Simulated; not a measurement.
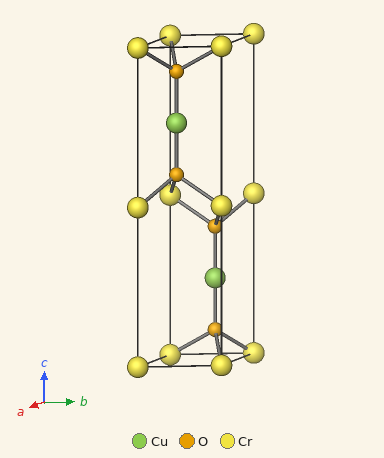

The figure gives a ball-and-stick picture of the atoms, viewed slightly off an axis. Thin lines show the simulation cell, with boundary atoms drawn in all their periodic places.

```cif
data_structure
_symmetry_space_group_name_H-M 'P 1'
_symmetry_Int_Tables_number 1
_cell_length_a 2.9787
_cell_length_b 2.9787
_cell_length_c 11.4181
_cell_angle_alpha 90.000
_cell_angle_beta 90.000
_cell_angle_gamma 120.000
_cell_volume 87.74
loop_
_atom_site_label
_atom_site_type_symbol
_atom_site_fract_x
_atom_site_fract_y
_atom_site_fract_z
_atom_site_occupancy
Cu1 Cu 0.33330 0.66670 0.25000 1
Cu2 Cu 0.66660 0.33330 0.75000 1
O1 O 0.33330 0.66670 0.08810 1
O2 O 0.66660 0.33330 0.58810 1
O3 O 0.33330 0.66670 0.41190 1
O4 O 0.66670 0.33340 0.91190 1
Cr1 Cr 0.00000 0.00000 0.00000 1
Cr2 Cr 0.00000 0.00000 0.50000 1
```

The numbers come from DFT, PAW plane waves, r2SCAN, using 500 eV cutoff, k-points on a 9×9×2 grid, Fermi-Dirac smearing of 0.1 eV, collinear spins.

Describe the magnetic solution.

In the lowest state found: antiferromagnetic (within this cell). Site moments: 1 Cr +2.5 μB and 1 Cr −2.5 μB. The net spin moment of the whole cell is 0.0 μB.

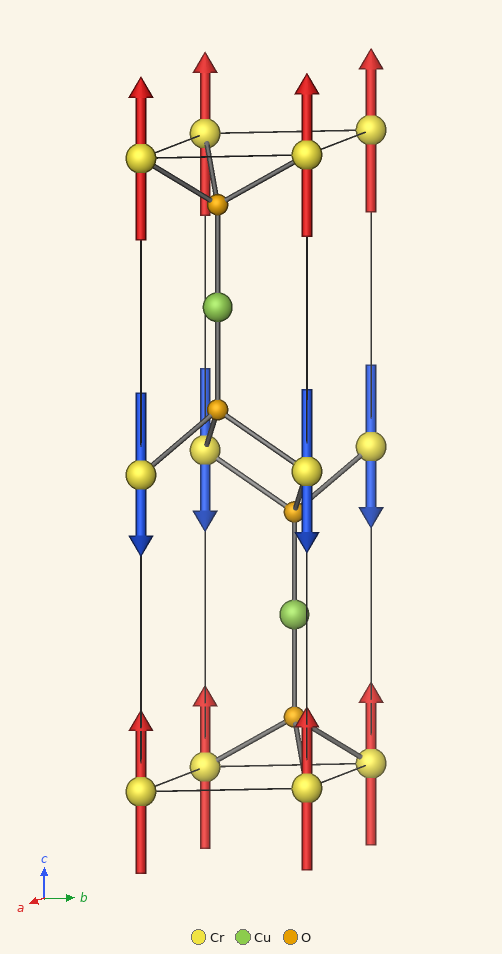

Arrows are the site magnetic moments above 0.25 μB (those induced on non-metal atoms are left out); longer means larger, and red and blue are up and down (without spin-orbit coupling the axis itself is arbitrary).

Where the cell comes from: a structure as deposited in the Crystallography Open Database, scaled to 100.5 % of the listed volume. No relaxation was applied. It went into a calculation with the program.

Cost: the run behind this (8 atoms in its input) took 7 min (wall time) on one thread (processor not recorded). The program was a development build.
